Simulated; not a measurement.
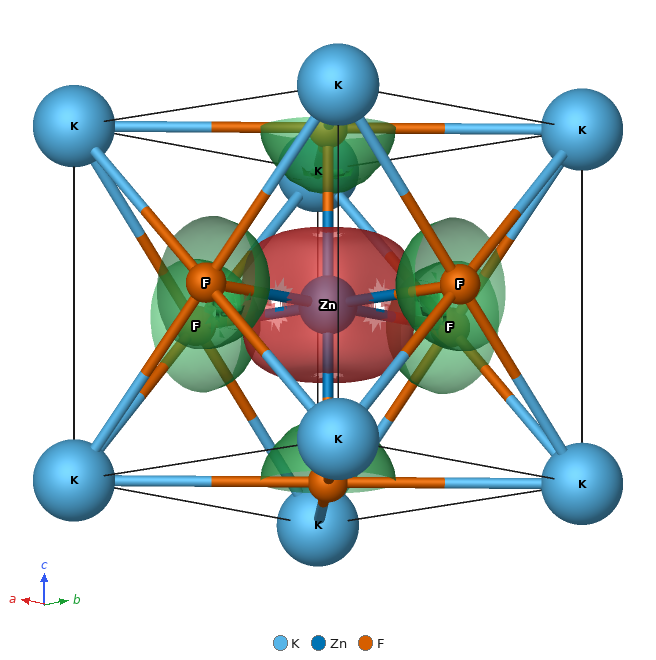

Figure. KZnF₃. Bonding charge density, ρ(crystal) − Σ ρ(neutral atoms): green surfaces at +0.08 and red ones at −0.08 e/Å³, in the conventional cell seen at an oblique angle (the regions close to the nuclei are left out). Cores are masked to 1.0 Å (K), 0.8 Å (Zn) and 0.6 Å (F).

Space group Pm-3m; the calculation finds a residual pressure of about 5 GPa at this fixed cell.

Computed with DFT PBE, scalar-relativistic, plane waves, PAW.

Core electrons are frozen (PAW), so the fields are smoothed inside the atomic spheres.

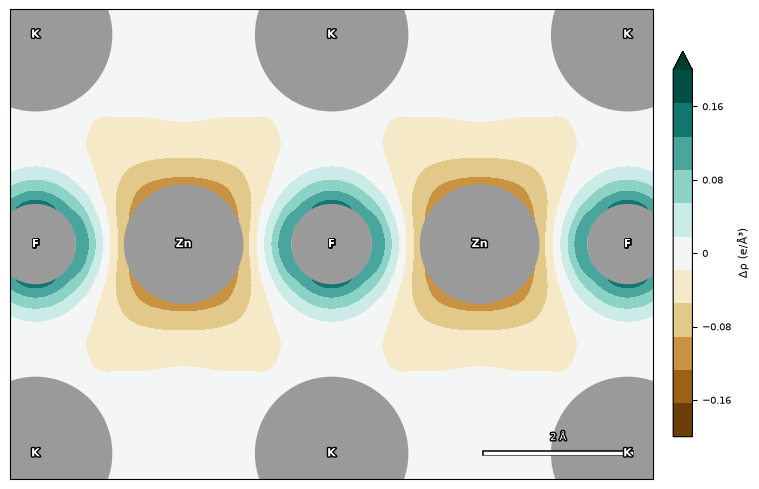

Second picture: a map on the (011) plane of the conventional cell, with grey discs over the atomic cores.

Question: Describe the bonding charge.

Answer: F–Zn (2.02 Å): Δρ is −0.017 e/Å³ at the midpoint (close to a masked core, so read it with care). F–K (2.86 Å): Δρ is −0.009 e/Å³ at the midpoint, so little or no bond charge builds up halfway. K–Zn (3.51 Å): Δρ is −0.02 e/Å³ at the midpoint. Over the whole cell, outside the masked cores, the largest gain lies at the edge of the masked core of F, and the largest loss lies at the edge of the masked core of Zn. In all about 0.21 e an atom is rearranged against the free atoms. Bader charges: K +0.88, Zn +1.46 and F −0.78 e.

Question: Does the calculation give a gap?

Answer: It is gapped, with a Kohn–Sham gap of 3.9 eV on the k-point mesh.

Cost of the run: 17 s on 2 threads of Intel(R) Xeon(R) Processor @ 2.70GHz, on a shared host, peak memory 0.38 GiB.
